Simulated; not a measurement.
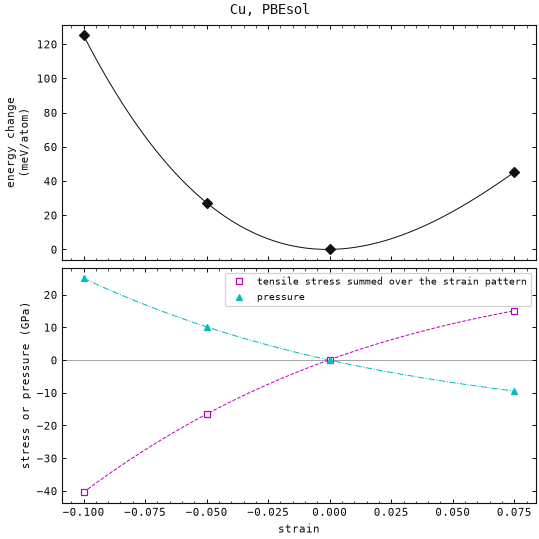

Calculation: homogeneous strain of a crystal along one Voigt pattern with engineering shear, fractional coordinates fixed, by plane-wave density functional theory with PAW datasets, free energies less that of the undisturbed cell, pressure positive in compression; scalar-relativistic. Level: PBEsol, no spin polarisation.

wave cutoff 420 eV; k mesh 24×24×6; occupations Gaussian; smearing width 0.15 eV; k shift (0, 0, 0) (mesh steps); start relaxed; strain pattern (0, 1, 0, 0, 0, 0) (xx yy zz yz xz xy with engineering shear).

The given structure:
```yaml
crystal:
  lattice:
    - [2.51980, 0.00000, 0.00000]
    - [-1.25990, 2.18221, 0.00000]
    - [0.00000, 0.00000, 8.23525]
  atoms:
    - { symbol: Cu, position: [0.00000, 0.00000, 0.00000] }
    - { symbol: Cu, position: [0.33333, 0.66667, 0.25000] }
    - { symbol: Cu, position: [0.00000, 0.00000, 0.50000] }
    - { symbol: Cu, position: [0.66667, 0.33333, 0.75000] }
```

**Figure.** Energy change, tensile stress summed over the strain pattern and pressure against strain for Cu, space group P6_3/mmc (No. 194).

The energy rises on both sides of the starting structure, which is therefore the lowest of these points. The energy change is 125 meV/atom at strain −0.100 and 45 meV/atom at 0.075; the lowest computed point is at strain 0.000 (0 meV/atom), and no other minimum shows among the points. The tensile stress summed over the strain pattern rises from −40.4 GPa at strain −0.100 to 15.1 GPa at 0.075, and changes sign near 0.000. The pressure falls from 25.0 GPa at strain −0.100 to −9.5 GPa at 0.075, and changes sign near 0.000.

Time and hardware: 4 of the runs behind this (PBEsol single point; inputs of 4 atoms) took 34 s to 2.5 min of wall time each, on one thread of Intel Xeon at 2.5 GHz (Skylake/Cascade Lake). Launch command: `dft run input.yaml --threads 1 --pin off --max-ram 2560MiB --backend cpu --events-out ev --progress --plain --runs-dir out`. The hosts were shared, and the program was a development build.
